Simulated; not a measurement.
```
As Ta
1.0
     0.00000   -3.41921    0.00000
     4.71825   -1.70961    0.00685
     0.82504   -1.70961    6.80903
As Ta
4 2
Direct
  0.85959 0.75322 0.52760
  0.14041 0.24678 0.47240
  0.40545 0.29645 0.89266
  0.59455 0.70355 0.10734
  0.15690 0.88161 0.80459
  0.82848 0.11839 0.19541
```

Space group P1; a structure from a database of computed crystals, not necessarily the ambient phase; started from the TaAs2 prototype, which need not be the ambient phase; changed on purpose from its base cell (atom 6 (Ta) moved 0.05 A along y); not relaxed (largest force 0.6 eV/Å).

All numbers below come from DFT PBE, scalar-relativistic, plane waves, PAW.

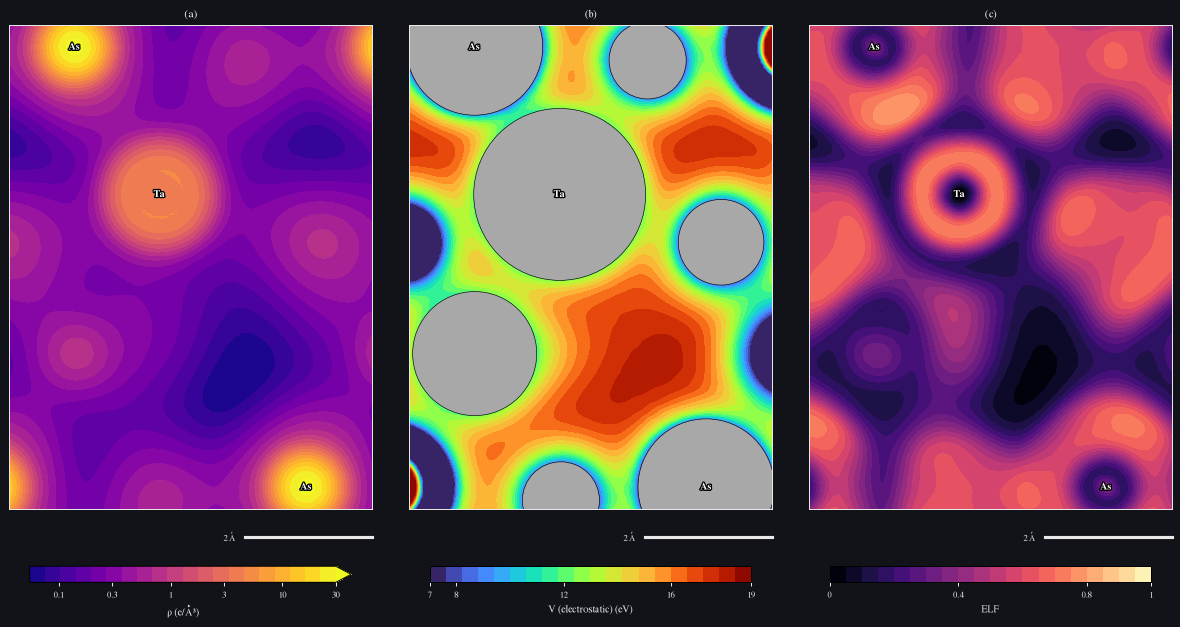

TaAs₂. (a) valence pseudo-density; (b) electrostatic potential (local pseudopotential plus Hartree) felt by an electron; (c) electron localisation function on the (100) plane of the conventional cell. Grey discs cover the atomic cores in the potential map.

Interpret the plot.

The section cuts through As and Ta sites. Atoms just off the plane (As, 0.8 Å away and Ta, 0.9 Å away) can leave unmarked features too. Ta–As (2.68 Å): the density is about 0.42 e/Å³ at the midpoint; the ELF peaks at about 0.80 between the atoms. Between the atoms the lowest density in this plane is 0.05 e/Å³. The features right at Ta lie inside the PAW spheres, where the map follows smoothed inner orbitals and isn't to be read closely. Outside the cores the potential energy rises away from the atoms and is highest about 2.0 Å from the nearest atoms; its zero is arbitrary.

Does the calculation make it a metal, or give it a gap?

It has no gap at the Fermi level at this level of theory.

The PBE single point behind this (6 atoms in its input) took 35 s on 4 threads of Arm Neoverse V2, with a peak memory of 1 GiB. The command was `dft run input.yaml --threads 4 --pin off --max-ram 7168MiB --backend cpu --events-out ev --progress --plain --runs-dir out`. The host was shared, and the program was a development build.
